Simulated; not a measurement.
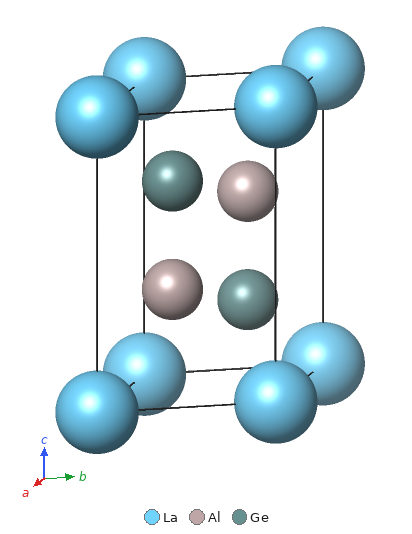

The figure gives a spheres-only picture of the atoms, viewed slightly off an axis. The conventional unit cell is outlined; an atom on or near a face, edge or corner is repeated at each equivalent position.

Edges and angles: a = 4.31 Å, b = 4.31 Å, c = 7.04 Å, α = 90.00°, β = 90.00°, γ = 120.00°.

What ratio of elements does the structure have?

LaAl₂Ge₂. The cell holds 1 La, 2 Al, 2 Ge, counting shared atoms by their share.

Name the space group.

P-3m1 (No. 164), with La on 1a, Al on 2d and Ge on 2d.

Which textbook structure type do you recognise?

CaAl₂Si₂ type.

It goes back to a structure as deposited in the Crystallography Open Database. Earlier steps of the study, as a rule a relaxation of our own, may have changed the cell and positions, so they can lie some per cent off the listed ones. It was run through an electronic-structure code as a DFT input.

Run time: the PBEsol single point behind this (5 atoms in its input) took 1 s on 8 threads of Arm Neoverse V2, with a peak memory of 0.51 GiB. The host was shared, so the time is rough. The program was a development build.
